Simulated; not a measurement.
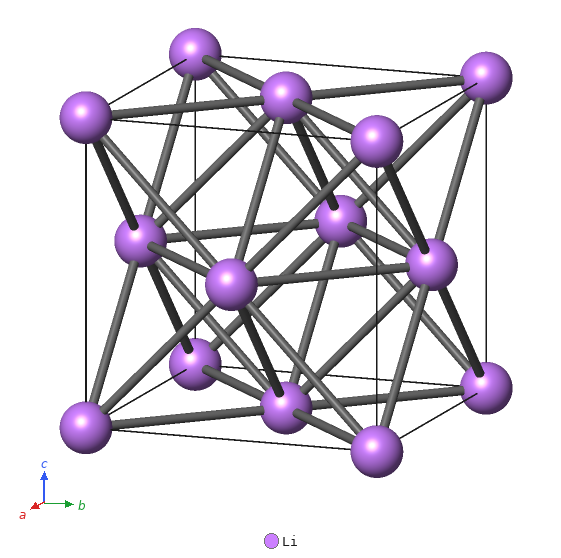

This ball-and-stick model is shown slightly off an axis. The wireframe shows the drawn cell (a repeat of the simulation cell).

Edges and angles: a = 4.30 Å, b = 4.30 Å, c = 4.40 Å, α = 90.00°, β = 90.00°, γ = 90.00°.

Sticks mark Li–Li up to 3.12 Å (cut-off distances).

### How many atoms count towards one cell?

4 (lithium), counting shared atoms by their share.

### Which ideal structure underlies this cell?

Strictly the space group is I4/mmm (No. 139, within 0.01 Å). It is a distorted form of a face-centred cubic structure, space group Fm-3m (No. 225) within 0.25 Å: face-centred cubic (Cu type).

The cell started as a structure listed in the Materials Project. The cell was then strained or its atoms displaced on purpose. It was run through an electronic-structure code as a DFT input.

Time and hardware: the run behind this took 1.8 s of wall time on one thread (processor not recorded). The program was a development build.
